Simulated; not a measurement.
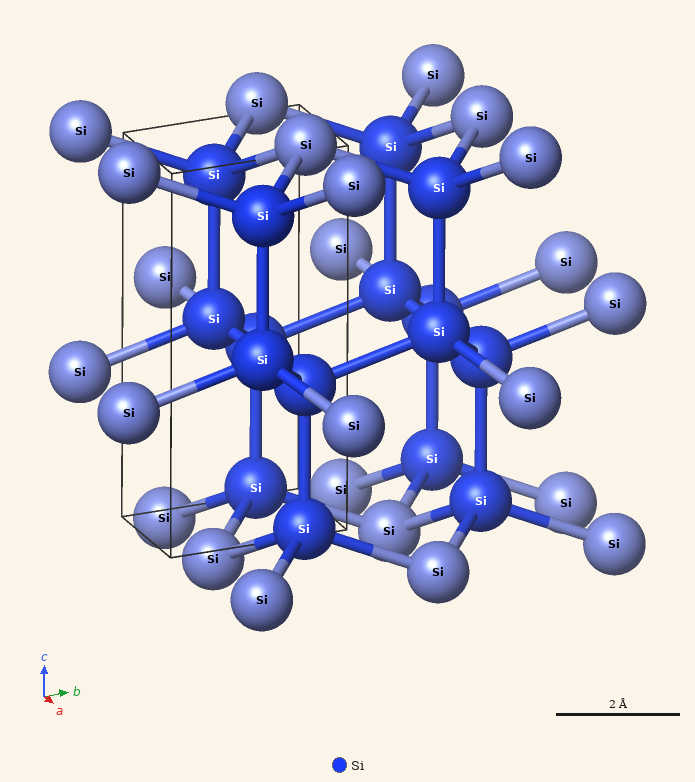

**Figure 1.** The input geometry (ball-and-stick view of the cell of the calculation, repeated 2 × 2 × 1, seen slightly off an axis; neighbours outside the cell are drawn fainter). Near neighbours in the crystal (not all of them lie inside the picture): Si has 4 Si at 2.36 to 2.38 Å.

**Si: single-point calculation**

Si (C2/c, 4 atoms in the cell), computed with DFT, PBE, plane waves, PAW, spin-polarised.

The structure derives from a Materials Project entry. Some settings of this run were made unusual or wrong on purpose.

**The input**
```yaml
crystal:
  lattice:
    - [3.8512806327, 0.0, 0.0]
    - [-1.9256403163, 3.335306865, 0.0]
    - [0.0954753409, 0.0, 6.3650227251]
  atoms:
    - { symbol: Si, position: [0.3323967738, 0.6666818977, 0.0629512436] }
    - { symbol: Si, position: [0.6657148761, 0.3333181023, 0.5629512436] }
    - { symbol: Si, position: [0.3342851239, 0.6666818977, 0.4370487564] }
    - { symbol: Si, position: [0.6676032262, 0.3333181023, 0.9370487564] }
basis:
  ecutwfc: 420
kpoints:
  mp_grid: { grid: [12, 12, 6] }
hamiltonian:
  xc: pbe
scf:
  occupations: { method: gaussian, width: 0.02 }
  max_iter: 50
output:
  forces: true
  eigenvalues: true
  stress: true
magnetization:
  spin_polarized: true
  initial_magnetization: 7
```

Run on 1 thread of Arm Neoverse V1, 112 GiB of memory available, shared host.

Command:
```bash
dft run input.yaml --threads 1 --pin off --max-ram 2560MiB --backend cpu --events-out ev --progress --plain --runs-dir out
```

**Log**
```
Engine: dft, aarch64-unknown-linux-gnu
Pseudopotentials: kind: paw
Pseudopotential: Si, paw, valence charge 4, recommended cutoff 420 eV (normal), Si.paw
Functional definition: PBE
  parameter kappa = 0.804
  parameter beta = 0.06672455060314922
  exchange = pbe_x(kappa = kappa, mu = beta*pi^2/3)
  correlation = pbe_c(beta = beta)
Crystal: 4 atoms, lattice volume = 81.760 Å³
Basis set: ecut = 420 eV, 1613 PW (Γ), exchange–correlation on 54×54×90 points (8 copies of the dense FFT grid, shifted against one another)
Bands: 16, of which v1, the nominal top of the filled ones, is band 8 counted from 1 (7 counted from 0)
Symmetry: 4 space group operations
Space group: C2/c (ITA 15), of the structure as read, at distance tolerance 4.3e-5 Å
Magnetic group: BNS 15.85 (UNI 92), of the structure as read, at distance tolerance 4.3e-5 Å
k-points: 242 of 864
Non-local potential: Si, projectors of the file, l = 0: 2, l = 1: 2, l = 2: 2
PAW form: soft (Blöchl's): semilocal exchange-correlation on the pseudo side does not see the compensation charge
PAW one-centre angular grid: Si, 110 points (default); XC on 64 Gauss nodes
Initial density: superposition of atomic densities (chi_scale 0.1, normalization cell)
Starting moments: Σ|m| = 7 μB on 4 of 4 sites
Initial wavefunctions: pseudopotential atomic-orbital guess
Functional: x = pbe(κ = 0.804, μ = 0.2195149727645171), c = pbe(β = 0.06672455060314922)
iter 1 solved again at ethr=1.57e-3 eV; its pass at ethr=3.10e-3 eV (dr2=2.52e-1 eV) is discarded
SCF iter   1: F=—  HF=-2529.905372 eV  |F-HF|=—  |Δ(HF+E_count)|=         —  Δρ=1.33e-2 (↑1.33e-2 ↓9.70e-3)  dr2=2.54e-1  dr2_m=1.96e-2  M=7.000 μB ∫|m|=7.000 μB  β_m=1.00  ethr=1.57e-3  ⟨swp⟩=1.0  Hψ=65517  notcnv=0
preconditioner: auto → Kerker (q_TF=auto, 2.079 Å⁻¹)  [metal: Δε(μ)=0.003 eV  Ē_g=8.501 eV  σ=0.020 eV  W_gap=0.08  n_scr=10 (ndim 8)  ℏωp=16.4 eV  f_vac=0.000  D(μ)=3.01/eV (n_scr^D=22)]
spin=Collinear: Kerker preconditioning applied to the charge; magnetization (m = ρ↑ − ρ↓) channel mixes plain (no charge-response kernel on spin).
SCF iter   2: F=—  HF=-2540.485594 eV  |F-HF|=—  |Δ(HF+E_count)|=         —  Δρ=5.36e-2 (↑4.57e-2 ↓5.36e-2)  dr2=1.25e0  dr2_m=1.57e0  M=0.192 μB ∫|m|=0.236 μB  β_m=0.30  ethr=1.57e-3  ⟨swp⟩=2.2  Hψ=11898  notcnv=0
Mixer restart at iter 2: flushing history
SCF iter   3: F=—  HF=-2541.898593 eV  |F-HF|=—  |Δ(HF+E_count)|=    1.41e0  Δρ=3.92e-2 (↑3.27e-2 ↓3.92e-2)  dr2=7.93e-1  dr2_m=7.99e-1  M=0.064 μB ∫|m|=0.114 μB  β_m=0.30  ethr=1.57e-3  ⟨swp⟩=2.4  Hψ=12638  notcnv=0
SCF iter   4: F=—  HF=-2542.474590 eV  |F-HF|=—  |Δ(HF+E_count)|=   5.76e-1  Δρ=2.25e-2 (↑2.25e-2 ↓2.25e-2)  dr2=2.20e-2  dr2_m=3.72e-1  M=0.036 μB ∫|m|=0.106 μB  β_m=0.30  ethr=1.57e-3  ⟨swp⟩=2.6  Hψ=16371  notcnv=0  defer=3
SCF iter   5: F=—  HF=-2542.835016 eV  |F-HF|=—  |Δ(HF+E_count)|=   3.60e-1  Δρ=1.61e-2 (↑1.56e-2 ↓1.61e-2)  dr2=1.31e-2  dr2_m=1.85e-1  M=0.007 μB ∫|m|=0.074 μB  β_m=0.30  ethr=1.38e-4  ⟨swp⟩=2.5  Hψ=14080  notcnv=0  defer=735
SCF iter   6: F=—  HF=-2543.024443 eV  |F-HF|=—  |Δ(HF+E_count)|=   1.89e-1  Δρ=1.10e-2 (↑1.09e-2 ↓1.10e-2)  dr2=2.27e-4  dr2_m=9.01e-2  M=0.001 μB ∫|m|=0.056 μB  β_m=0.30  ethr=8.16e-5  ⟨swp⟩=2.4  Hψ=14042  notcnv=0  defer=740
SCF iter   7: F=—  HF=-2543.110004 eV  |F-HF|=—  |Δ(HF+E_count)|=   8.56e-2  Δρ=7.66e-3 (↑7.66e-3 ↓7.66e-3)  dr2=1.14e-4  dr2_m=4.40e-2  M=0.000 μB ∫|m|=0.043 μB  β_m=0.30  ethr=1.42e-6  ⟨swp⟩=2.0  Hψ=14018  notcnv=0  defer=741
Mixer restart at iter 7: flushing history
spin-set hold released at iteration 7 (site moments contracting): the magnetisation degrees of freedom join the quasi-Newton model from the next iteration; the mixer history was flushed
SCF iter   8: F=—  HF=-2543.152050 eV  |F-HF|=—  |Δ(HF+E_count)|=   4.20e-2  Δρ=5.36e-3 (↑5.36e-3 ↓5.34e-3)  dr2=7.64e-5  dr2_m=2.14e-2  M=0.000 μB ∫|m|=0.033 μB  β_m=0.65  ethr=7.13e-7  ⟨swp⟩=2.0  Hψ=12935  notcnv=0  defer=741
SCF iter   9: F=—  HF=-2543.193341 eV  |F-HF|=—  |Δ(HF+E_count)|=   4.13e-2  Δρ=1.55e-4 (↑1.28e-4 ↓1.55e-4)  dr2=9.28e-6  dr2_m=1.35e-5  M=0.000 μB ∫|m|=0.006 μB  β_m=0.82  ethr=4.78e-7  ⟨swp⟩=3.9  Hψ=18246  notcnv=0  defer=741
SCF iter  10: F=—  HF=-2543.193395 eV  |F-HF|=—  |Δ(HF+E_count)|=   5.31e-5  Δρ=6.19e-5 (↑5.16e-5 ↓6.19e-5)  dr2=2.46e-6  dr2_m=2.03e-6  M=0.000 μB ∫|m|=0.002 μB  β_m=0.91  ethr=5.80e-8  ⟨swp⟩=2.0  Hψ=10887  notcnv=0  defer=741
SCF iter  11: F=—  HF=-2543.193407 eV  |F-HF|=—  |Δ(HF+E_count)|=   1.23e-5  Δρ=5.60e-6 (↑5.54e-6 ↓5.60e-6)  dr2=1.40e-7  dr2_m=4.73e-9  M=0.000 μB ∫|m|=0.000 μB  β_m=0.96  ethr=1.54e-8  ⟨swp⟩=2.6  Hψ=12420  notcnv=0  defer=741
SCF iter  12: F=—  HF=-2543.193407 eV  |F-HF|=—  |Δ(HF+E_count)|=   2.08e-7  Δρ=1.80e-6 (↑1.57e-6 ↓1.80e-6)  dr2=8.01e-9  dr2_m=1.27e-9  M=0.000 μB ∫|m|=0.000 μB  β_m=0.98  ethr=6.25e-10  ⟨swp⟩=7.5  Hψ=37886  notcnv=0
SCF iter  13: F=-2543.193407 eV  HF=-2543.193407 eV  |F-HF|=2.48e-10  |Δ(HF+E_count)|=   1.04e-8  Δρ=2.09e-7 (↑1.89e-7 ↓2.09e-7)  dr2=1.89e-10  dr2_m=4.91e-12  M=0.000 μB ∫|m|=0.000 μB  ethr=5.00e-11  ⟨swp⟩=3.1  Hψ=17652  notcnv=0
SCF 1 converged in 13 iterations: F = -2543.193407 eV  dr2 = 1.89e-10
  greatest PAW one-centre occupation: 0.632 electrons in one spin orbital (limit 2), on the Si atom at site 3 (counted from 0), in its partial waves of l = 0
```

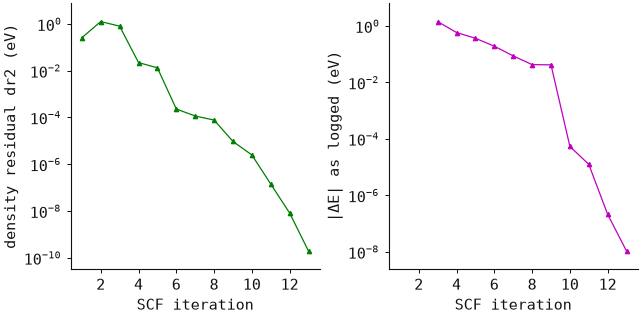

**Figure 2.** Convergence of the self-consistent field: density residual dr2 and size of the energy change against the SCF iteration. The residual comes down, with one marked jump up, by a factor of about 5, at step 2.

```
WARN: the starting moments were not kept: the SCF closed with an absolute magnetisation of 2.9e-6 μB, where they sum to 7 μB in size (4 sites). That is at most 0.1 of that sum. Measured as dr2_m measures the in/out step, that magnetisation stands 4.9e-13 eV from none, at or under the dr2_threshold of 1.0e-7 eV: it is no larger than a step whose dr2_m would equal this threshold. The system may hold no moment; this SCF shows only that its start led to no more than that. To try another start: raise the starting moments (crystal.atoms[].spin, magnetization.per_species, magnetization.initial_magnetization, or on a non-collinear deck that types none of these the spinor_matrix: blocks that start its atoms; where the total moment is fixed, keep their sum and leave initial_magnetization as it is; typed ones take the place of any that the run laid by itself, positive ones on a crystal's lanthanoids without a Hubbard term where scf.initial_density.shell_occupations: [] is typed) or, if the notice of its spin-set hold's release reads "site moments contracting" or "site moments show no strong build", lengthen the hold (scf.mixing.spin_hold: { on: { confirm: 4 } }). Each may lead to a state that holds a moment. A second SCF, from the converged charge density, with the starting moments and any scf.initial_density.shell_occupations laid on it anew, would have followed, and was not run: the deck does not ask for one (magnetization.retry_lost_moments is false, the default). To let it run, set magnetization.retry_lost_moments: true and run the deck again, where that key's refused combinations let it; where memory then withholds it, that run's warning says so.
SCF converged after 13 iterations
Magnetization: 0.0000 μB (8.0000 up, 8.0000 down)
Absolute magnetization: 0.0000 μB (∫|ρ↑−ρ↓|, with the PAW one-centre terms)
Spin contamination: 0.0000 ħ² per cell (⟨S²⟩ above its minimum at these occupations)
Per-site moments (μB) at R_I (Å): [(-1.8958109580170851e-7, 0.9733846984613433), (-1.895810957989883e-7, 0.9733846984613433), (-1.895810957944044e-7, 0.9733846984613433), (-1.895810957932996e-7, 0.9733846984613433)]
Free energy (F): -2543.193407 eV
Harris-Foulkes:  -2543.193407 eV  (|F-HF|=2.48e-10)
Internal energy: -2543.193407 eV  (E = F + TS)
E sigma→0 (E₀):  -2543.193407 eV
Fermi energy:    6.488639 eV
--- Per-component energies (eV) ---
  E_band       = 16.158765
  E_kinetic    = 160.339682
  E_local      = -113.248157  (includes V_loc(G=0)·N_el)
  E_nonlocal   = 103.457344
  E_hartree    = 30.896359
  E_xc         = -220.255804
  E_vxc        = -186.329676  (∫ρ·V_xc dr)
  E_paw        = -2051.065087  (= ΣΔE_a)
  E_vpaw       = -9.853055  (= ΣTr[D̂ρ^β])
  E_aug_tail   = 0.000025  (compensation charges beyond the density's cutoff)
  E_ewald      = -453.317768
  E_smearing   = -0.000000  (= −TS)
  E_closure    = 0.000000  (closes the sum)
  Σ components = -2543.193407   (vs F -2543.193407, Δ=0.00e0)
--- Forces (eV/Å), atoms counted from 1 ---
  atom   1  Si    -0.00001503     0.00005375     0.00006124
  atom   2  Si    -0.00001503    -0.00005375     0.00006124
  atom   3  Si     0.00001503     0.00005375    -0.00006124
  atom   4  Si     0.00001503    -0.00005375    -0.00006124
  max |Σ_I F_I| component: 0.00e0 eV/Å
--- Stress (GPa, compression-positive) ---
       -0.007597       0.000000      -0.732253
        0.000000       0.010302       0.000000
       -0.732253       0.000000       0.016157
  P = ⅓ Tr σ = 0.0063 GPa (0.063 kbar)
--- Band table (eV; the first three rows and the last of 484) ---
  k-point 0 ↑: bands = ["-5.8205", "-3.5766", "-0.8701", "4.7649", "4.7660", "5.9127", "6.2571", "6.2689", "7.2484", "8.2662", "8.2718", "8.5765", "9.5996", "10.4077", "10.4108", "12.2045"]
  k-point 1 ↑: bands = ["-5.7319", "-3.8913", "-0.3885", "4.8335", "4.8344", "5.0633", "6.0937", "6.0958", "7.3387", "8.4184", "8.4210", "8.9008", "9.9130", "10.2080", "10.2107", "12.4657"]
  k-point 2 ↑: bands = ["-5.4691", "-4.4855", "0.7015", "3.5729", "5.0338", "5.0344", "5.7324", "5.7327", "7.6040", "8.5349", "8.7771", "8.7780", "9.7512", "9.7532", "11.3164", "13.1984"]
  k-point 241 ↓: bands = ["-3.7564", "-2.0289", "-1.2049", "0.6710", "1.8277", "2.2318", "3.3292", "4.0466", "8.0608", "9.0881", "10.2685", "10.5107", "10.8129", "11.9024", "11.9150", "12.6805"]
```

**What the run reported**

| quantity | value |
| --- | --- |
| outcome | converged |
| space group (tolerance 0.01 Å) | C2/c (15) |
| electrons treated | 16 |
| free energy | −2543.1934 eV |
| Fermi energy | 6.489 eV |
| gap on the k-point mesh | 0.44 eV |
| net moment of the cell | 0.00 μB |
| integrated absolute moment | 0.00 μB |
| pressure | 0.01 GPa |
| largest force (length of the vector) | under 0.001 eV/Å |
| wall time | 63 s |
| peak memory | 0.68 GiB |

**Notes**

This input holds a deliberate fault: a spin that needn't suit the system (`magnetization`). It hardly changed the energy here: the run converged to that of the sound run within 1 meV per atom. The program warns: starting moments were lost or changed.
